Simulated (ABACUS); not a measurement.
## Geometry relaxation, with input and output: Ag (part 2 of 2)

The same run, continued: Ag (Fm-3m, 1 atom in the cell); Kohn-Sham DFT of a periodic cell, BLYP, PseudoDojo NC SR 0.5 PBE stringent, no spin polarisation (ABACUS 3.10.1); cutoff 1115.67 eV, 9×9×9 k-mesh, fermi-dirac of 0.05 eV. The structure derives from an entry of the Crystallography Open Database.

Geometry of the input (Å; fractional positions):
```
0.0000  2.0427  2.0427
2.0427  0.0000  2.0427
2.0427  2.0427  0.0000
Ag 0.0000  0.0000  0.0000
```

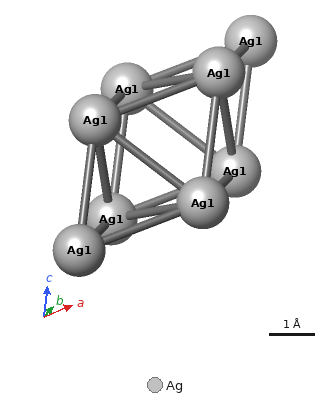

Fig. 1: The geometry at step 1 of the log (ball-and-stick view of the cell of the calculation, seen slightly off an axis; atoms are numbered from 1 in the order of the input).

### What the program printed, continued
```
 PW ALGORITHM --------------- ION=   1  ELEC=   4--------------------------------

 Density error is 3.9176330716e-06
                          Error Threshold = 5.40617774451e-07
----------------------------------------------------------
     Energy           Rydberg                 eV
----------------------------------------------------------
 E_KohnSham     -309.7949196088      -4214.9761181319
 E_Harris       -309.8119780844      -4215.2082105986
 E_Fermi        1.3502593029         18.3712202964
----------------------------------------------------------

 PW ALGORITHM --------------- ION=   1  ELEC=   5--------------------------------

 Density error is 7.55449411995e-07
                          Error Threshold = 2.06191214295e-08
----------------------------------------------------------
     Energy           Rydberg                 eV
----------------------------------------------------------
 E_KohnSham     -309.7949197913      -4214.9761206149
 E_Harris       -309.8006980549      -4215.0547379244
 E_Fermi        1.3501689041         18.3699903579
----------------------------------------------------------

 PW ALGORITHM --------------- ION=   1  ELEC=   6--------------------------------

 Density error is 6.48115409442e-08
                          Error Threshold = 3.97604953682e-09
----------------------------------------------------------
     Energy           Rydberg                 eV
----------------------------------------------------------
 E_KohnSham     -309.7949199378      -4214.9761226077
 E_Harris       -309.7924336026      -4214.9422942825
 E_Fermi        1.3500746378         18.3687077991
----------------------------------------------------------

 PW ALGORITHM --------------- ION=   1  ELEC=   7--------------------------------

 Density error is 5.33394442258e-10
                          Error Threshold = 3.4111337339e-10
----------------------------------------------------------
     Energy           Rydberg                 eV
----------------------------------------------------------
 E_KohnSham     -309.7949199494      -4214.9761227651
 E_KS(sigma->0) -309.7948868681      -4214.9756726710
 E_Harris       -309.7949564840      -4214.9766198450
 E_band         -16.4874394556       -224.3231220268
 E_one_elec     -120.3558871935      -1637.5258536774
 E_Hartree      71.0401131340        966.5503251869
 E_xc           -46.0965481173       -627.1757125269
 E_Ewald        -214.3825316099      -2916.8239815595
 E_entropy(-TS) -0.0000661626        -0.0009001881
 E_descf        0.0000000000         0.0000000000
 E_exx          0.0000000000         0.0000000000
 E_Fermi        1.3500834457         18.3688276375
----------------------------------------------------------

 charge density convergence is achieved
 final etot is -4214.9761228 eV
 EFERMI = 18.368827638 eV

 STATE ENERGY(eV) AND OCCUPATIONS    NSPIN == 1
[... levels at 9 further k points ...]

------------------------------------------------------------------------------------------
 TOTAL-FORCE (eV/Angstrom)
------------------------------------------------------------------------------------------
                       Ag1         0.0000000000         0.0000000000         0.0000000000
------------------------------------------------------------------------------------------

----------------------------------------------------------------
 TOTAL-STRESS (KBAR)
----------------------------------------------------------------
       118.3862261461        -0.0000000000         0.0000000000
         0.0000000000       118.3862261461        -0.0000000000
         0.0000000000        -0.0000000000       118.3862261461
----------------------------------------------------------------
 TOTAL-PRESSURE: 118.386226 KBAR

 Largest gradient in force is 0.000000 eV/A.
 Threshold is 0.010000 eV/A.

 Largest gradient in stress is 118.386226 kbar.
 Threshold is 0.500000 kbar.

 Relaxation is not converged yet!
DIRECT COORDINATES
    atom                   x                   y                   z     mag                  vx                  vy                  vz
taud_Ag1            0.0000000000        0.0000000000        0.0000000000  0.0000        0.0000000000        0.0000000000        0.0000000000

                          Volume (Bohr^3) = 138.182641
                             Volume (A^3) = 20.476530

 Lattice vectors: (Cartesian coordinate: in unit of a_0)
            +0.000000           +2.171412           +2.171412
            +2.171412           +0.000000           +2.171412
            +2.171412           +2.171412           +0.000000
 Reciprocal vectors: (Cartesian coordinate: in unit of 2 pi/a_0)
            -0.230265           +0.230265           +0.230265
            +0.230265           -0.230265           +0.230265
            +0.230265           +0.230265           -0.230265

 -------------------------------------------
 STEP OF RELAXATION : 2
 -------------------------------------------

[... set-up of the moved cell ...]

 PW ALGORITHM --------------- ION=   2  ELEC=   1--------------------------------
 Notice: Threshold on eigenvalues was too large.
 hsover_error=0.190000 > DRHO=0.000191
 Origin diag ethr = 0.010000
 New diag ethr = 0.000001

 Density error is 0.000199213877
                          Error Threshold = 0.000001007531
----------------------------------------------------------
     Energy           Rydberg                 eV
----------------------------------------------------------
 E_KohnSham     -309.7974720765      -4215.0108462365
 E_Harris       -309.6825421164      -4213.4471439074
 E_Fermi        1.0579425200         14.3940464285
----------------------------------------------------------

[... 3 further cycles ...]
 PW ALGORITHM --------------- ION=   2  ELEC=   5--------------------------------

 Density error is 0.000000001405
                          Error Threshold = 0.000000000325
----------------------------------------------------------
     Energy           Rydberg                 eV
----------------------------------------------------------
 E_KohnSham     -309.7974883460      -4215.0110675938
 E_KS(sigma->0) -309.7974552079      -4215.0106167268
 E_Harris       -309.7973293104      -4215.0089038041
 E_band         -21.2044879298       -288.5018590182
 E_one_elec     -141.0949199433      -1919.6948700831
 E_Hartree      79.0009314569        1074.8628151212
 E_xc           -46.0236730768       -626.1841967334
 E_Ewald        -201.6797605066      -2743.9939141646
 E_entropy(-TS) -0.0000662762        -0.0009017339
 E_descf        0.0000000000         0.0000000000
 E_exx          0.0000000000         0.0000000000
 E_Fermi        1.0598158227         14.4195340186
----------------------------------------------------------

 charge density convergence is achieved
 final etot is -4215.01106759382 eV
 EFERMI = 14.41953401865 eV

 STATE ENERGY(eV) AND OCCUPATIONS    NSPIN == 1
[... levels at 9 further k points ...]

------------------------------------------------------------------------------------------
 TOTAL-FORCE (eV/Angstrom)
------------------------------------------------------------------------------------------
                       Ag1         0.0000000000         0.0000000000         0.0000000000
------------------------------------------------------------------------------------------

----------------------------------------------------------------
 TOTAL-STRESS (KBAR)
----------------------------------------------------------------
       -59.7052303529        -0.0000000000        -0.0000000000
        -0.0000000000       -59.7052303529         0.0000000000
        -0.0000000000         0.0000000000       -59.7052303529
----------------------------------------------------------------
 TOTAL-PRESSURE: -59.705230 KBAR

 Largest gradient in force is 0.000000 eV/A.
 Threshold is 0.010000 eV/A.

 Largest gradient in stress is 59.705230 kbar.
 Threshold is 0.500000 kbar.

 Relaxation is not converged yet!
DIRECT COORDINATES
    atom                   x                   y                   z     mag                  vx                  vy                  vz
taud_Ag1            0.0000000000        0.0000000000        0.0000000000  0.0000        0.0000000000        0.0000000000        0.0000000000

                          Volume (Bohr^3) = 128.047703
                             Volume (A^3) = 18.974689

 Lattice vectors: (Cartesian coordinate: in unit of a_0)
            +0.000000           +2.116972           +2.116972
            +2.116972           +0.000000           +2.116972
            +2.116972           +2.116972           +0.000000
 Reciprocal vectors: (Cartesian coordinate: in unit of 2 pi/a_0)
            -0.236186           +0.236186           +0.236186
            +0.236186           -0.236186           +0.236186
            +0.236186           +0.236186           -0.236186

 -------------------------------------------
 STEP OF RELAXATION : 3
 -------------------------------------------

[... set-up of the moved cell ...]

 PW ALGORITHM --------------- ION=   3  ELEC=   1--------------------------------
 Notice: Threshold on eigenvalues was too large.
 hsover_error=0.190000 > DRHO=0.000610
 Origin diag ethr = 0.010000
 New diag ethr = 0.000003

 Density error is 0.000452877560
                          Error Threshold = 0.000003210951
----------------------------------------------------------
     Energy           Rydberg                 eV
----------------------------------------------------------
 E_KohnSham     -309.7996071689      -4215.0398956581
 E_Harris       -309.9923245562      -4217.6619502292
 E_Fermi        1.1779403124         16.0267001519
----------------------------------------------------------

[... 3 further cycles ...]
 PW ALGORITHM --------------- ION=   3  ELEC=   5--------------------------------

 Density error is 0.000000002458
                          Error Threshold = 0.000000000577
----------------------------------------------------------
     Energy           Rydberg                 eV
----------------------------------------------------------
 E_KohnSham     -309.7996562072      -4215.0405628584
 E_KS(sigma->0) -309.7996243002      -4215.0401287414
 E_Harris       -309.7999019782      -4215.0439067450
 E_band         -19.3463198708       -263.2201855733
 E_one_elec     -132.5677763794      -1803.6771299497
 E_Hartree      75.6844147849        1029.7392908702
 E_xc           -46.0500247990       -626.5427303083
 E_Ewald        -206.8662059996      -2814.5591252365
 E_entropy(-TS) -0.0000638140        -0.0008682342
 E_descf        0.0000000000         0.0000000000
 E_exx          0.0000000000         0.0000000000
 E_Fermi        1.1750855888         15.9878596454
----------------------------------------------------------

 charge density convergence is achieved
 final etot is -4215.04056285844 eV
 EFERMI = 15.98785964536 eV

 STATE ENERGY(eV) AND OCCUPATIONS    NSPIN == 1
 1/9 kpoint (Cartesian) = 0.00000 0.00000 0.00000 (1459 pws)
       1     -76.188977       0.002743
       2     -39.588092       0.002743
       3     -39.588092       0.002743
       4     -39.588092       0.002743
       5       8.633498       0.002743
       6      11.097819       0.002743
       7      11.097819       0.002743
       8      11.097819       0.002743
       9      11.950238       0.002743
      10      11.950238       0.002743
      11      31.803378       0.000000
      12      34.421568       0.000000
      13      34.421568       0.000000
      14      34.421568       0.000000

 2/9 kpoint (Cartesian) = 0.02624 0.02624 0.02624 (1435 pws)
       1     -76.187650       0.021948
       2     -39.600587       0.021948
       3     -39.589991       0.021948
       4     -39.589991       0.021948
       5       8.979725       0.021948
       6      11.043669       0.021948
       7      11.180145       0.021948
       8      11.180145       0.021948
       9      11.927106       0.021948
      10      11.927106       0.021948
      11      31.060797       0.000000
      12      32.605049       0.000000
      13      34.376836       0.000000
      14      34.376836       0.000000

 3/9 kpoint (Cartesian) = 0.05249 0.05249 0.05249 (1429 pws)
       1     -76.184576       0.021948
       2     -39.632228       0.021948
       3     -39.594897       0.021948
       4     -39.594897       0.021948
       5       9.735740       0.021948
       6      11.211809       0.021948
       7      11.274372       0.021948
       8      11.274372       0.021948
       9      12.001846       0.021948
      10      12.001846       0.021948
      11      27.087837       0.000000
      12      32.372242       0.000000
      13      34.028233       0.000000
      14      34.028233       0.000000

 4/9 kpoint (Cartesian) = 0.07873 0.07873 0.07873 (1441 pws)
       1     -76.181247       0.021948
       2     -39.668176       0.021948
       3     -39.600492       0.021948
       4     -39.600492       0.021948
       5       9.914761       0.021948
       6      11.194311       0.021948
       7      11.194311       0.021948
       8      12.311317       0.021948
       9      12.311317       0.021948
      10      12.667162       0.021948
      11      22.947828       0.000000
      12      31.697105       0.000000
      13      33.173314       0.000000
      14      33.173314       0.000000

 5/9 kpoint (Cartesian) = 0.10497 0.10497 0.10497 (1452 pws)
       1     -76.179067       0.021948
       2     -39.691552       0.021948
       3     -39.604145       0.021948
       4     -39.604145       0.021948
       5       9.817019       0.021948
       6      11.098470       0.021948
       7      11.098470       0.021948
       8      12.581278       0.021948
       9      12.581278       0.021948
      10      14.967263       0.021948
      11      19.406637       0.000000
      12      31.137262       0.000000
      13      32.418377       0.000000
      14      32.418377       0.000000

 6/9 kpoint (Cartesian) = 0.00000 0.00000 0.05249 (1435 pws)
       1     -76.187251       0.016461
       2     -39.600141       0.016461
       3     -39.592942       0.016461
       4     -39.592942       0.016461
       5       9.097406       0.016461
       6      10.941407       0.016461
       7      11.255520       0.016461
       8      11.255520       0.016461
       9      11.803949       0.016461
      10      12.021878       0.016461
      11      31.782959       0.000000
      12      32.896394       0.000000
      13      32.896394       0.000000
      14      33.217583       0.000000

[... levels at 3 further k points ...]

------------------------------------------------------------------------------------------
 TOTAL-FORCE (eV/Angstrom)
------------------------------------------------------------------------------------------
                       Ag1         0.0000000000         0.0000000000         0.0000000000
------------------------------------------------------------------------------------------

----------------------------------------------------------------
 TOTAL-STRESS (KBAR)
----------------------------------------------------------------
        -0.1461169212        -0.0000000000        -0.0000000000
        -0.0000000000        -0.1461169212         0.0000000000
        -0.0000000000         0.0000000000        -0.1461169212
----------------------------------------------------------------
 TOTAL-PRESSURE: -0.146117 KBAR

 Largest gradient in force is 0.000000 eV/A.
 Threshold is 0.010000 eV/A.

 Largest gradient in stress is 0.146117 kbar.
 Threshold is 0.500000 kbar.

 Relaxation is converged!

 --------------------------------------------
 !FINAL_ETOT_IS -4215.0405628584430815 eV
 --------------------------------------------
```

### Trajectory as extended XYZ (Å, eV, eV/Å), 3 frames, from step=0 to step=2
```
1
Lattice="0.0000 2.0427 2.0427 2.0427 0.0000 2.0427 2.0427 2.0427 0.0000" Properties=species:S:1:pos:R:3:forces:R:3 step=0 energy=-4214.97612 pressure_GPa=11.84
Ag    0.0000    0.0000    0.0000    0.0000   0.0000   0.0000
1
Lattice="0.0000 2.1714 2.1714 2.1714 0.0000 2.1714 2.1714 2.1714 0.0000" Properties=species:S:1:pos:R:3:forces:R:3 step=1 energy=-4215.01107 pressure_GPa=-5.97
Ag    0.0000    0.0000    0.0000    0.0000   0.0000   0.0000
1
Lattice="0.0000 2.1170 2.1170 2.1170 0.0000 2.1170 2.1170 2.1170 0.0000" Properties=species:S:1:pos:R:3:forces:R:3 step=2 energy=-4215.04056 pressure_GPa=-0.01
Ag    0.0000    0.0000    0.0000    0.0000   0.0000   0.0000
```

### Key numbers

```csv
quantity,value
outcome,converged
space group (tolerance 0.01 Å),Fm-3m (225)
electrons treated,19
free energy,−4215.0406 eV
Fermi energy,15.988 eV
gap on the k-point mesh,none (metallic)
pressure,−0.01 GPa
final volume,18.97 Å³
largest force (length of the vector) at the end,under 0.001 eV/Å
final cell,"a = 2.994 Å, b = 2.994 Å, c = 2.994 Å, α = 60.00°, β = 60.00°, γ = 60.00°"
```

Hardware used: 4 MPI ranks of Intel Xeon 6975P-C (Granite Rapids). The host was shared with other jobs.
